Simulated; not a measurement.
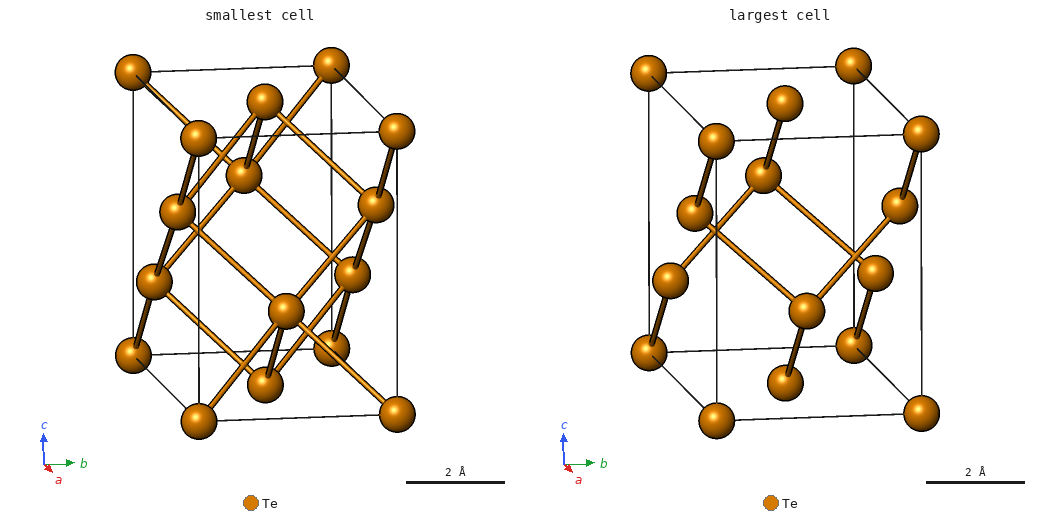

Te, space group C2/m (No. 12), relaxed (cell and atoms, zero pressure) with four choices of dispersion term on top of PBEsol; the smallest and the largest of the relaxed conventional cells are drawn to one scale (sticks follow a distance rule). The start was a structure listed in the Materials Project. This isn't the form of Te at room conditions, which is trigonal, of chains.

Alike in all runs: unnamed code; functional PBEsol; potentials built-in PAW; cutoff 420 eV; k mesh 7 × 7 × 5 on the run's cell of 3 atoms; occupations fermi-dirac, width 0.05 eV; no spin polarisation; no spin-orbit coupling. All runs are metallic.

| level | volume (Å³/atom) | a (Å) | b (Å) | c (Å) |
| --- | --- | --- | --- | --- |
| D3(BJ)-ATM | 29.84 | 7.273 | 4.159 | 5.920 |
| D3(BJ) | ? | ? | ? | ? |
| none | 31.23 | 7.484 | 4.286 | 5.842 |
| D4 | 30.30 | 7.338 | 4.210 | 5.885 |

**Fill in the row of D3(BJ).**

Volume 29.70 Å³/atom; a 7.260 Å; b 4.148 Å; c 5.918 Å. That is the smallest volume of all.

**Order the levels by the relaxed volume, smallest first.**

D3(BJ) (29.70 Å³/atom), D3(BJ)-ATM (29.84 Å³/atom), D4 (30.30 Å³/atom), none (31.23 Å³/atom). Rows within a few tenths of a per cent can't be told apart.

Caveat: the plane-wave basis is chosen anew once the cell has moved, so the energies of steps on either side of that aren't comparable; pairwise dispersion terms can overbind metals strongly.

Run times: 4 timed runs behind this (inputs of 3 atoms) took 39 to 56 s of wall time each, on 2 threads of Intel Xeon Platinum 8259CL (Skylake/Cascade Lake). For example: PBEsol+D3(BJ) cell relaxation, 42 s; PBEsol+D4 cell relaxation, 48 s; PBEsol cell relaxation, 56 s. The times give a sense of scale, and aren't a controlled comparison. The hosts were shared, and the program was a development build.
